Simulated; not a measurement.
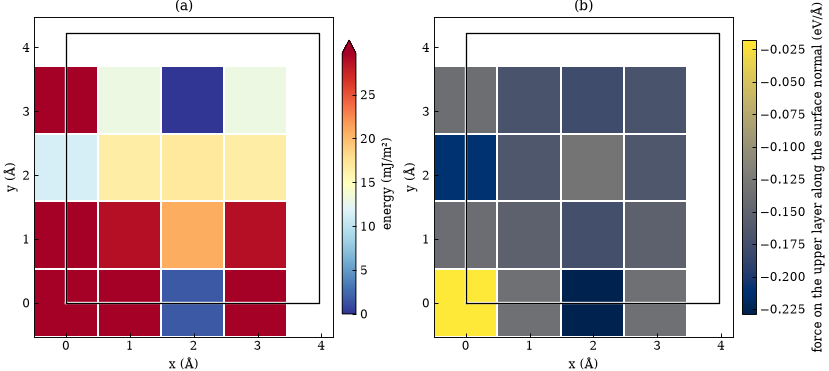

A bilayer of two GeSe sheets, the upper one turned by 180 degrees about the normal (8 atoms in the cell). 
- The upper layer of a bilayer is slid over the lower one; relaxed at each slide: nothing; the origin of the map has Se6 above Se3; the distance between the facing planes is held at 3.41 Å.
- Places are given modulo a cell vector. The map is drawn in real space over the plane of the slide.
- Grid: 4 × 4 points; 12 points were computed and 4 follow by symmetry.
- All energies are given in mJ/m² relative to the lowest grid point.
- At a held distance the lowest stacking need not be the one that binds best once the distance relaxes.
- All numbers below come from DFT PBE+D3(BJ), scalar-relativistic, plane waves, PAW. Settings: cutoff 420 eV, k-mesh 7×6×1, gaussian smearing 0.05 eV, no spin polarisation.

Panel (a) is the energy; panel (b) is the computed force on the upper layer along the surface normal, in eV/Å.

The picture shows one coloured cell a grid point, the outline of one cell of the plane, one colour for all values above the top of the scale.

Question: How does the force on the upper layer along the surface normal vary over the map, and what is it at the lowest grid point?

Answer: It runs from −0.23 eV/Å at (2/4, 0/4) of the cell vectors to −0.02 eV/Å at (0/4, 0/4) of the cell vectors. At the lowest grid point, (2/4, 3/4) of the cell vectors, it is −0.18 eV/Å.

```
second ↓, first →    0/4    1/4    2/4    3/4
              3/4  −0.14  −0.17  −0.18  −0.17
              2/4  −0.21  −0.17  −0.13  −0.17
              1/4  −0.14  −0.15  −0.17  −0.15
              0/4  −0.02  −0.14  −0.23  −0.14
```

PAW datasets: the set soft_1.

Run time: the run behind this (8 atoms in its input) needed 14 min of wall time on 2 threads of Arm Neoverse N1. Command: `dft run input.yaml --threads 2 --pin off --max-ram 6144MiB --backend cpu --events-out ev --progress --plain --runs-dir out`. The host was shared with other jobs. The program was a development build.
